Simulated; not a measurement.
# Geometry relaxation, with input and output: Mg2Si

System: Mg2Si (3 atoms in the cell).
Method: DFT PBE, scalar-relativistic, plane waves, PAW, no spin polarisation.

The structure derives from an entry of the Crystallography Open Database. Figures and captions count atoms from 1; the log counts them from 0 in places.

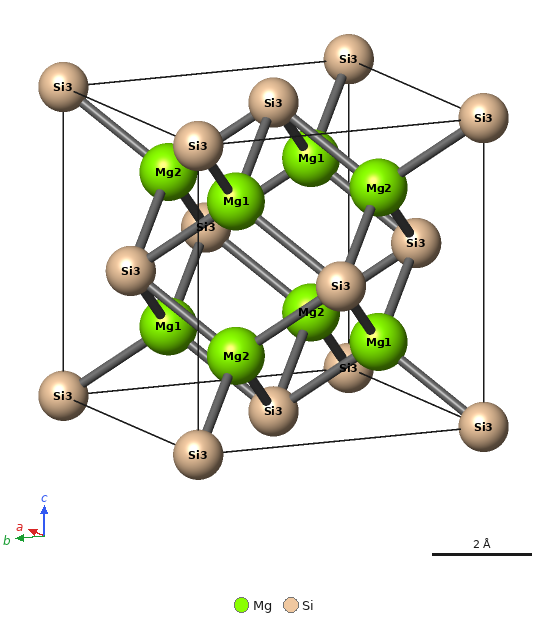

Fig. 1: The input geometry (ball-and-stick view of the cell 4 times as large as that of the calculation, set on its symmetry axes, seen at an oblique angle; atoms are numbered from 1 in the order of the input). Near neighbours in the crystal (not all of them lie inside the picture): Mg has 4 Si at 2.77 Å; Si has 8 Mg at 2.77 Å.

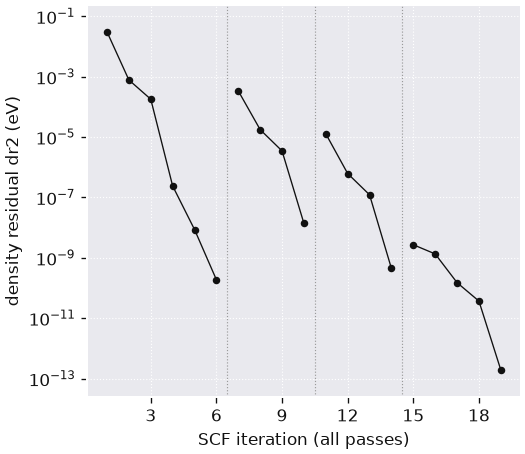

Fig. 2: Convergence of the self-consistent field: density residual dr2 against the SCF iteration. The dotted lines part the SCF passes of the relaxation: geometry steps, rejected trials and re-solves on a re-selected basis. The passes take 6, 4, 4 and 5 iterations.

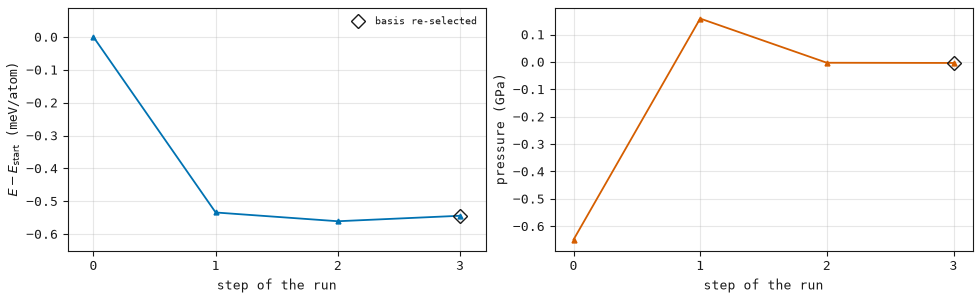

Fig. 3: Progress of the relaxation, step by step (the first geometry is step 0 here and step 1 in the log). Over 2 geometry steps the energy falls by 0.6 meV per atom. All forces vanish by symmetry, so only the cell relaxes. The pressure goes from −0.65 to 0.00 GPa. No atom moves by more than 0.005 Å relative to the cell. Cell: a = b = c 6.391 → 6.365 Å (−0.4 %). Volume −1.2 %. Among the contacts that change: Mg1–Si3 2.767 → 2.756 Å. The space group stays Fm-3m (No. 225). A last SCF at the same geometry on a re-selected plane-wave basis shifts the energy by +0.0 meV per atom. (Atoms are counted from 1 in the order of the input.)

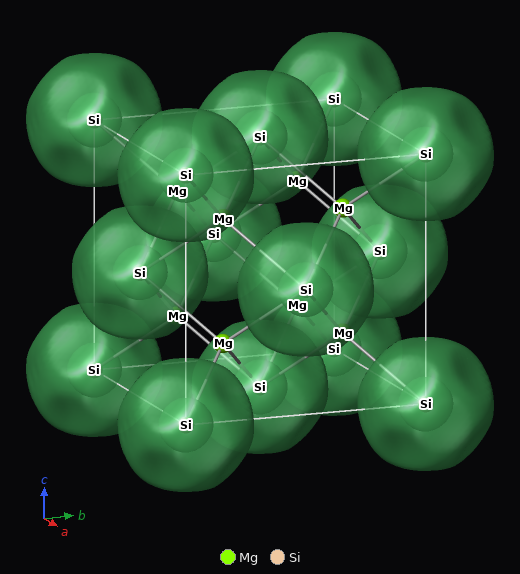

Fig. 4: Isosurface of the ELF at 0.6 (green), seen slightly off an axis. Core shells and regions of very low density are left out. Sticks mark near contacts. The outline is the cell set on symmetry axes. Values along some short contacts: Mg–Si (2.76 Å): the ELF is about 0.80 at the midpoint. The fields are those of the smooth PAW valence density.

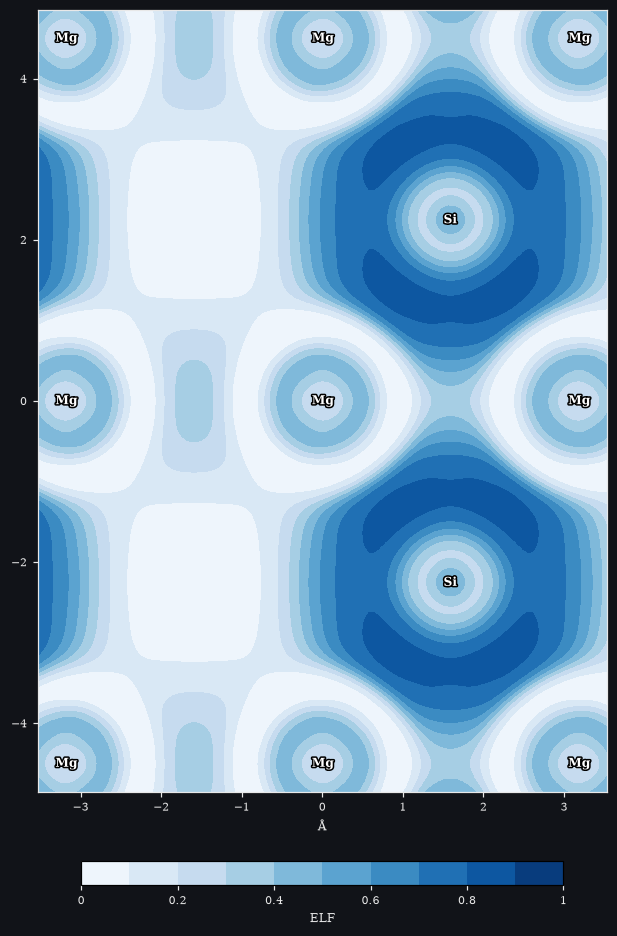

Fig. 5: Electron localisation function on the (110) plane of the conventional cell. Atoms in the plane: Mg and Si. Mg–Si (2.76 Å): the ELF is about 0.80 at the midpoint.

These pictures come from the run below.

Input:
```yaml
crystal:
  lattice:
    - [0.0, 3.1955, 3.1955]
    - [3.1955, 0.0, 3.1955]
    - [3.1955, 3.1955, 0.0]
  atoms:
    - { symbol: Mg, position: [0.25, 0.25, 0.25] }
    - { symbol: Mg, position: [0.75, 0.75, 0.75] }
    - { symbol: Si, position: [0.0, 0.0, 0.0] }
basis:
  ecutwfc: 420
kpoints:
  mp_grid: { grid: [10, 10, 10] }
hamiltonian:
  xc: pbe
scf:
  occupations: { method: gaussian, width: 0.01 }
output:
  forces: true
  stress: true
  eigenvalues: true
  write_density: true
  write_potential: true
  elf: true
  volumetric_format: npy
relax:
  adjacent_minimum: "off"
  f_tol: 0.005
  max_steps: 80
  cell: { stress_tol: 0.05 }
```

Run as:
```bash
dft run input.yaml --threads 1 --pin off --max-ram 2560MiB --backend cpu --events-out ev --progress --plain --runs-dir out
```

Output:
```
Engine: dft, x86_64-unknown-linux-gnu
Pseudopotentials: kind: paw
Pseudopotential: Mg, paw, valence charge 10, recommended cutoff 420 eV (normal), Mg.paw
Pseudopotential: Si, paw, valence charge 4, recommended cutoff 420 eV (normal), Si.paw
Functional definition: PBE
  parameter kappa = 0.804
  parameter beta = 0.06672455060314922
  exchange = pbe_x(kappa = kappa, mu = beta*pi^2/3)
  correlation = pbe_c(beta = beta)
Crystal: 3 atoms, lattice volume = 65.260 Å³
Basis set: ecut = 420 eV, 1243 PW (Γ), exchange–correlation on 64×64×64 points (8 copies of the dense FFT grid, shifted against one another)
Bands: 16, of which v1, the nominal top of the filled ones, is band 12 counted from 1 (11 counted from 0)
Symmetry: 48 space group operations
Space group: Fm-3m (ITA 225), of the structure as read, at distance tolerance 4.0e-5 Å
k-points: 47 of 1000
Non-local potential: Mg, projectors of the file, l = 0: 3, l = 1: 2, l = 2: 1
Non-local potential: Si, projectors of the file, l = 0: 2, l = 1: 2, l = 2: 2
PAW form: soft (Blöchl's): semilocal exchange-correlation on the pseudo side does not see the compensation charge
PAW one-centre angular grid: Mg, 110 points (default); XC on 64 Gauss nodes
PAW one-centre angular grid: Si, 110 points (default); XC on 64 Gauss nodes
Initial density: superposition of atomic densities (neutral atoms: chi_scale 0, normalization atom), corrected by the library's trained network
Initial wavefunctions: pseudopotential atomic-orbital guess
Functional: x = pbe(κ = 0.804, μ = 0.2195149727645171), c = pbe(β = 0.06672455060314922)
SCF iter   1: F=—  HF=-4483.900730 eV  |F-HF|=—  |Δ(HF+E_count)|=         —  Δρ=4.17e-3  dr2=3.04e-2  ethr=1.77e-3  ⟨swp⟩=6.1  Hψ=3956  notcnv=0
preconditioner: auto → none  [insulator: Δε(μ)=0.152 eV  Ē_g=6.932 eV  σ=0.010 eV  W_gap=1.00  n_scr=14 (ndim 8)  ℏωp=13.0 eV  f_vac=0.012  D(μ)=0.00/eV (n_scr^D=0)  ε∞_Penn≈4.5]
SCF iter   2: F=—  HF=-4483.891215 eV  |F-HF|=—  |Δ(HF+E_count)|=   9.51e-3  Δρ=1.04e-3  dr2=7.76e-4  ethr=1.27e-4  ⟨swp⟩=3.0  Hψ=1530  notcnv=0
SCF iter   3: F=—  HF=-4483.891306 eV  |F-HF|=—  |Δ(HF+E_count)|=   9.12e-5  Δρ=4.73e-4  dr2=1.79e-4  ethr=3.23e-6  ⟨swp⟩=2.0  Hψ=895  notcnv=0
SCF iter   4: F=—  HF=-4483.891345 eV  |F-HF|=—  |Δ(HF+E_count)|=   3.90e-5  Δρ=1.96e-5  dr2=2.39e-7  ethr=7.44e-7  ⟨swp⟩=1.7  Hψ=826  notcnv=0
SCF iter   5: F=—  HF=-4483.891332 eV  |F-HF|=—  |Δ(HF+E_count)|=   1.28e-5  Δρ=4.35e-6  dr2=8.61e-9  ethr=9.97e-10  ⟨swp⟩=2.2  Hψ=1032  notcnv=0
SCF iter   6: F=-4483.891332 eV  HF=-4483.891332 eV  |F-HF|=4.55e-11  |Δ(HF+E_count)|=   8.16e-9  Δρ=4.44e-7  dr2=1.87e-10  ethr=3.59e-11  ⟨swp⟩=5.1  Hψ=3764  notcnv=0
SCF 1 converged in 6 iterations: F = -4483.891332 eV  dr2 = 1.87e-10
  greatest PAW one-centre occupation: 1.000 electrons in one spin orbital (limit 2), on the Mg atom at site 1 (counted from 0), in its partial waves of l = 0
relax step   1: F+E_penalty+E_count = -4483.89133213 eV  Δ(F+E_penalty+E_count) = +0.000e0 eV  max|allowed force component| = 6.168e-18 eV/Å  Δτ_max = 0.0000 Å  P = -0.649 GPa  Ω = 65.260 Å³  (6 SCF iters, dr2 threshold 1.00e-7 eV, accepted)
Crystal: 3 atoms, lattice volume = 64.275 Å³
Initial density: handed on by an earlier stage of this run
Initial wavefunctions: those handed on with the density
iter 1 solved again at ethr=1.50e-6 eV; its pass at ethr=3.10e-3 eV (dr2=3.60e-4 eV) is discarded
SCF iter   1: F=—  HF=-4483.893058 eV  |F-HF|=—  |Δ(HF+E_count)|=         —  Δρ=4.48e-4  dr2=3.37e-4  ethr=1.50e-6  ⟨swp⟩=2.0  Hψ=4663  notcnv=0
preconditioner: auto → none  [insulator: Δε(μ)=0.223 eV  Ē_g=7.030 eV  σ=0.010 eV  W_gap=1.00  n_scr=14 (ndim 8)  ℏωp=13.1 eV  f_vac=0.004  D(μ)=0.00/eV (n_scr^D=0)  ε∞_Penn≈4.5]
SCF iter   2: F=—  HF=-4483.892949 eV  |F-HF|=—  |Δ(HF+E_count)|=   1.09e-4  Δρ=1.45e-4  dr2=1.76e-5  ethr=1.41e-6  ⟨swp⟩=2.0  Hψ=955  notcnv=0
SCF iter   3: F=—  HF=-4483.892935 eV  |F-HF|=—  |Δ(HF+E_count)|=   1.36e-5  Δρ=6.40e-5  dr2=3.46e-6  ethr=7.32e-8  ⟨swp⟩=2.0  Hψ=889  notcnv=0
SCF iter   4: F=-4483.892935 eV  HF=-4483.892935 eV  |F-HF|=1.56e-8  |Δ(HF+E_count)|=   5.47e-7  Δρ=5.36e-6  dr2=1.38e-8  ethr=1.25e-9  ⟨swp⟩=6.2  Hψ=4336  notcnv=0
SCF 2 converged in 4 iterations: F = -4483.892935 eV  dr2 = 1.38e-8
relax step   2: F+E_penalty+E_count = -4483.89293465 eV  Δ(F+E_penalty+E_count) = -1.603e-3 eV  max|allowed force component| = 5.860e-17 eV/Å  Δτ_max = 0.0000 Å  P = +0.158 GPa  Ω = 64.275 Å³  energy of the carried Pulay correction = +6.237e-5 eV  (4 SCF iters, dr2 threshold 3.00e-7 eV, accepted)
Crystal: 3 atoms, lattice volume = 64.466 Å³
iter 1 solved again at ethr=5.73e-8 eV; its pass at ethr=3.10e-3 eV (dr2=1.38e-5 eV) is discarded
SCF iter   1: F=—  HF=-4483.893031 eV  |F-HF|=—  |Δ(HF+E_count)|=         —  Δρ=8.73e-5  dr2=1.28e-5  ethr=5.73e-8  ⟨swp⟩=2.0  Hψ=4515  notcnv=0
preconditioner: auto → none  [insulator: Δε(μ)=0.217 eV  Ē_g=7.015 eV  σ=0.010 eV  W_gap=1.00  n_scr=14 (ndim 8)  ℏωp=13.1 eV  f_vac=0.005  D(μ)=0.00/eV (n_scr^D=0)  ε∞_Penn≈4.5]
SCF iter   2: F=—  HF=-4483.893015 eV  |F-HF|=—  |Δ(HF+E_count)|=   1.57e-5  Δρ=2.69e-5  dr2=6.17e-7  ethr=5.34e-8  ⟨swp⟩=2.0  Hψ=935  notcnv=0
SCF iter   3: F=—  HF=-4483.893015 eV  |F-HF|=—  |Δ(HF+E_count)|=   2.37e-7  Δρ=1.19e-5  dr2=1.22e-7  ethr=2.61e-10  ⟨swp⟩=9.1  Hψ=4918  notcnv=0
SCF iter   4: F=-4483.893015 eV  HF=-4483.893015 eV  |F-HF|=4.46e-10  |Δ(HF+E_count)|=   3.43e-8  Δρ=9.59e-7  dr2=4.42e-10  ethr=2.61e-10  ⟨swp⟩=7.4  Hψ=3596  notcnv=0
SCF 3 converged in 4 iterations: F = -4483.893015 eV  dr2 = 4.42e-10
relax step   3: F+E_penalty+E_count = -4483.89301476 eV  Δ(F+E_penalty+E_count) = -8.011e-5 eV  max|allowed force component| = 7.401e-17 eV/Å  Δτ_max = 0.0000 Å  P = -0.003 GPa  Ω = 64.466 Å³  energy of the carried Pulay correction = +5.021e-5 eV  (4 SCF iters, dr2 threshold 6.27e-8 eV, accepted)
Initial wavefunctions: pseudopotential atomic-orbital guess (no wavefunctions were taken with the density)
iter 1 solved again at ethr=1.89e-7 eV; its pass at ethr=3.10e-3 eV (dr2=4.54e-5 eV) is discarded
SCF iter   1: F=—  HF=-4483.892975 eV  |F-HF|=—  |Δ(HF+E_count)|=         —  Δρ=5.42e-6  dr2=2.70e-9  ethr=1.89e-7  ⟨swp⟩=3.0  Hψ=5782  notcnv=0
eigensolver tolerance schedule: the retry pair's looser diagonalisation over-reported the residual by 16808.36 of it (diagonalisation noise at an unbounded share of the residual, at the tolerance the schedule requests for it); recorded, not acted on — ethr = c·dr2/N_el stays at c = 1.0e-1
preconditioner: auto → none  [insulator: Δε(μ)=0.219 eV  Ē_g=7.015 eV  σ=0.010 eV  W_gap=1.00  n_scr=14 (ndim 8)  ℏωp=13.1 eV  f_vac=0.005  D(μ)=0.00/eV (n_scr^D=0)  ε∞_Penn≈4.5]
SCF iter   2: F=—  HF=-4483.892965 eV  |F-HF|=—  |Δ(HF+E_count)|=   1.03e-5  Δρ=2.79e-6  dr2=1.34e-9  ethr=1.12e-11  ⟨swp⟩=2.9  Hψ=1482  notcnv=0
SCF iter   3: F=—  HF=-4483.892965 eV  |F-HF|=—  |Δ(HF+E_count)|=   6.09e-9  Δρ=1.27e-6  dr2=1.50e-10  ethr=5.57e-12  ⟨swp⟩=2.0  Hψ=940  notcnv=0
SCF iter   4: F=—  HF=-4483.892965 eV  |F-HF|=—  |Δ(HF+E_count)|=   1.83e-9  Δρ=2.10e-7  dr2=3.67e-11  ethr=1.00e-12  ⟨swp⟩=2.0  Hψ=940  notcnv=0
SCF iter   5: F=-4483.892965 eV  HF=-4483.892965 eV  |F-HF|=0.00e0  |Δ(HF+E_count)|=  8.19e-12  Δρ=2.12e-8  dr2=1.92e-13  ethr=1.00e-12  ⟨swp⟩=5.9  Hψ=2862  notcnv=0
SCF 4 converged in 5 iterations: F = -4483.892965 eV  dr2 = 1.92e-13
relax step   4: F+E_penalty+E_count = -4483.89296483 eV  Δ(F+E_penalty+E_count) = +4.993e-5 eV  max|allowed force component| = 4.009e-17 eV/Å  Δτ_max = 0.0000 Å  P = -0.004 GPa  Ω = 64.466 Å³  stress off target by 3.74e-3 GPa  SCF on the basis re-selected at this cell (its energy is not comparable with the rows above)  (5 SCF iters)
basis re-selected at this cell: Δ(F+E_penalty+E_count) = +4.993e-5 eV, ΔP = -0.001 GPa vs the last step (what re-selecting the basis moved, of the pressure what is left beyond the Pulay correction that the steps carried, after the strain that the cell walked since its last selection, with what the two solves' SCF thresholds leave and, on support functions, any second-order correction that the steps lacked; it is no measure of the basis error at this ecutwfc). This SCF's stress stands 3.74e-3 GPa from its target on what of the cell is left free (relax.cell.stress_tol is 5.00e-2 GPa) and its largest allowed force component is 4.01e-17 eV/Å (relax.f_tol is 5.00e-3 eV/Å): within both
SCF converged after 5 iterations
Free energy (F): -4483.892965 eV
Harris-Foulkes:  -4483.892965 eV  (|F-HF|=0.00e0)
Internal energy: -4483.892965 eV  (E = F + TS)
E sigma→0 (E₀):  -4483.892965 eV
Fermi energy:    5.935327 eV
--- Per-component energies (eV) ---
  E_band       = -705.402277
  E_kinetic    = 190.449296
  E_local      = -3404.882368  (includes V_loc(G=0)·N_el)
  E_nonlocal   = 216.882586
  E_hartree    = 1235.782422
  E_xc         = -112.624355
  E_vxc        = -120.875458  (∫ρ·V_xc dr)
  E_paw        = -1097.603111  (= ΣΔE_a)
  E_vpaw       = -58.541190  (= ΣTr[D̂ρ^β])
  E_aug_tail   = 0.000006  (compensation charges beyond the density's cutoff)
  E_ewald      = -1511.897442
  E_smearing   = -0.000000  (= −TS)
  E_closure    = 0.000000  (closes the sum)
  Σ components = -4483.892965   (vs F -4483.892965, Δ=0.00e0)
--- Forces (eV/Å), atoms counted from 1 ---
  atom   1  Mg     0.00000000     0.00000000     0.00000000
  atom   2  Mg     0.00000000    -0.00000000    -0.00000000
  atom   3  Si     0.00000000     0.00000000     0.00000000
  max |Σ_I F_I| component: 1.20e-16 eV/Å
--- Stress (GPa, compression-positive) ---
       -0.003743      -0.000000      -0.000000
       -0.000000      -0.003743       0.000000
       -0.000000      -0.000000      -0.003743
  P = ⅓ Tr σ = -0.0037 GPa (-0.037 kbar)
--- Band table (eV; the first three rows and the last of 47) ---
  k-point 0: bands = ["-70.0902", "-70.0872", "-36.8495", "-36.8495", "-36.8495", "-36.8354", "-36.8354", "-36.8354", "-3.2534", "5.8260", "5.8260", "5.8260", "7.6655", "8.3942", "8.3942", "8.3942"]
  k-point 1: bands = ["-70.0902", "-70.0873", "-36.8492", "-36.8492", "-36.8492", "-36.8358", "-36.8358", "-36.8358", "-3.1636", "5.0024", "5.7225", "5.7225", "7.8928", "8.5813", "8.5813", "8.8148"]
  k-point 2: bands = ["-70.0899", "-70.0875", "-36.8483", "-36.8482", "-36.8482", "-36.8369", "-36.8368", "-36.8368", "-2.9025", "3.6915", "5.5066", "5.5066", "7.6271", "8.8564", "8.8564", "10.0406"]
  k-point 46: bands = ["-70.0889", "-70.0886", "-36.8526", "-36.8520", "-36.8453", "-36.8400", "-36.8335", "-36.8330", "-1.2421", "1.9567", "2.5988", "3.2465", "8.0398", "8.4965", "10.2455", "10.3170"]
--- Relaxed structure (3 steps of the walk, 3 accepted, 1 SCFs on fresh bases) ---
  F+E_penalty+E_count = -4483.89296483 eV   max|allowed force component| = 4.009e-17 eV/Å   (the final SCF, on the basis selected at the relaxed cell)
  cell:  # Å, volume = 64.4658 Å³
    - [-1.2738430082238975e-34, 3.1824864239887702, 3.1824864239887702]
    - [3.1824864239887702, 2.460109309632402e-34, 3.1824864239887702]
    - [3.1824864239887702, 3.1824864239887702, 2.205340707987622e-34]
  atoms:
    - { symbol: Mg, position: [0.25, 0.25, 0.25] }
    - { symbol: Mg, position: [0.7500000000000002, 0.7500000000000002, 0.7500000000000002] }
    - { symbol: Si, position: [-1.4468477973590523e-34, 8.92802663602684e-35, 1.3547685305591269e-34] }
```

Trajectory as extended XYZ (Å, eV, eV/Å), 4 frames, from step=1 to step=4:
```
3
Lattice="0.0000 3.1955 3.1955 3.1955 0.0000 3.1955 3.1955 3.1955 0.0000" Properties=species:S:1:pos:R:3:forces:R:3 step=1 energy=-4483.89133 pressure_GPa=-0.65
Mg    1.5978    1.5978    1.5978    0.0000   0.0000   0.0000
Mg    4.7932    4.7932    4.7932    0.0000   0.0000   0.0000
Si    0.0000    0.0000    0.0000    0.0000   0.0000   0.0000
3
Lattice="0.0000 3.1793 3.1793 3.1793 0.0000 3.1793 3.1793 3.1793 0.0000" Properties=species:S:1:pos:R:3:forces:R:3 step=2 energy=-4483.89293 pressure_GPa=0.16
Mg    1.5897    1.5897    1.5897    0.0000   0.0000   0.0000
Mg    4.7690    4.7690    4.7690    0.0000   0.0000   0.0000
Si    0.0000    0.0000    0.0000    0.0000   0.0000   0.0000
3
Lattice="0.0000 3.1825 3.1825 3.1825 0.0000 3.1825 3.1825 3.1825 0.0000" Properties=species:S:1:pos:R:3:forces:R:3 step=3 energy=-4483.89301 pressure_GPa=-0.00
Mg    1.5912    1.5912    1.5912    0.0000   0.0000   0.0000
Mg    4.7737    4.7737    4.7737    0.0000   0.0000   0.0000
Si    0.0000    0.0000    0.0000    0.0000   0.0000   0.0000
3
Lattice="0.0000 3.1825 3.1825 3.1825 0.0000 3.1825 3.1825 3.1825 0.0000" Properties=species:S:1:pos:R:3:forces:R:3 step=4 energy=-4483.89297 pressure_GPa=-0.00
Mg    1.5912    1.5912    1.5912    0.0000   0.0000   0.0000
Mg    4.7737    4.7737    4.7737    0.0000   0.0000   0.0000
Si    0.0000    0.0000    0.0000    0.0000   0.0000   0.0000
```

Key numbers:

```csv
quantity,value
outcome,converged
space group (tolerance 0.01 Å),Fm-3m (225)
electrons treated,24
free energy,−4483.8930 eV
Fermi energy,5.935 eV
gap on the k-point mesh,0.22 eV
pressure,0.00 GPa
final volume,64.47 Å³
largest force (length of the vector) at the end,under 0.001 eV/Å
final cell,"a = 4.501 Å, b = 4.501 Å, c = 4.501 Å, α = 60.00°, β = 60.00°, γ = 60.00°"
hardware,"1 thread of Intel Xeon (Sapphire Rapids), 32 GiB of memory available, shared host"
wall time,9.4 s
peak memory,0.42 GiB
```
